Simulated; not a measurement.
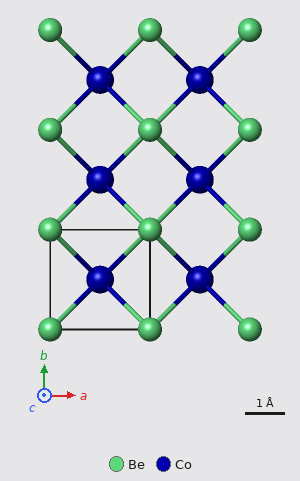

A scan of crystalline BeCo (Pm-3m): the cell is strained in shear in the xy plane, with the atoms kept at their fractional coordinates. x, y and z are the Cartesian axes of the input. The picture shows the reference cell. A ball-and-stick model of the cell of the calculation, repeated 2 × 3 × 3 with one cell outlined, seen along the c axis.

These are results of DFT PBEsol, scalar-relativistic, plane waves, PAW, not measurements. Set-up: plane-wave cutoff 420 eV; k-point mesh 18 × 18 × 18; occupations gaussian; smearing width 0.15 eV; collinear spin. Energies (free energies at the smearing named) are counted from the cell as listed in its source, which wasn't relaxed.

```xyz
2
Lattice="2.6060 0.0000 0.0000 0.0000 2.6060 0.0000 0.0000 0.0000 2.6060" Properties=species:S:1:pos:R:3 pbc="T T T"
Be    0.0000    0.0000    0.0000
Co    1.3030    1.3030    1.3030
```

### Give the energy at each point (the strain: −0.040, −0.030, −0.020, −0.010, 0.000, 0.005, 0.010, 0.015, 0.020, 0.025, 0.030, 0.035, 0.040).

| engineering shear strain | energy change (meV/atom) |
| --- | --- |
| −0.040 | 6.21 |
| −0.030 | 3.49 |
| −0.020 | 1.55 |
| −0.010 | 0.39 |
| 0.000 | 0.00 |
| 0.005 | 0.09 |
| 0.010 | 0.39 |
| 0.015 | 0.87 |
| 0.020 | 1.55 |
| 0.025 | 2.42 |
| 0.030 | 3.49 |
| 0.035 | 4.75 |
| 0.040 | 6.21 |

Points that are alike by symmetry were computed once.

Of the computed points the lowest is at the strain 0.00, 0.00 meV/atom. The unrelaxed reference is under a pressure of −9.0 GPa. The distortion takes the space group from Pm-3m to Cmmm. At the strain −0.04 the cell of the drawing goes a 2.606 → 2.607 Å, b 2.606 → 2.607 Å, γ 90.0° → 92.3°.

As a plot (hollow markers are points alike by symmetry):

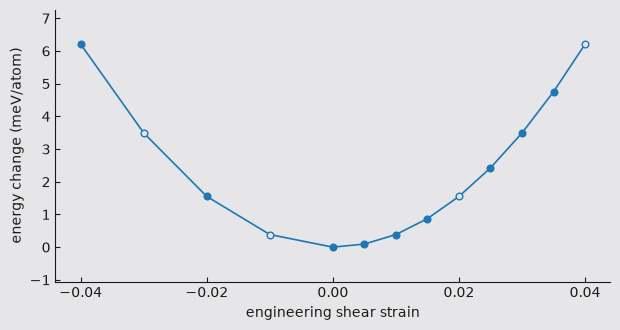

Cost: 9 of the runs behind this (PBEsol single point; inputs of 2 atoms) took 13 to 51 s of wall time each (median 50 s), on one thread of Arm Neoverse V1. Launch command: `dft run input.yaml --threads 1 --pin off --max-ram 2560MiB --backend cpu --events-out ev --progress --plain --runs-dir out`. The hosts were shared with other jobs. The program was a development build.
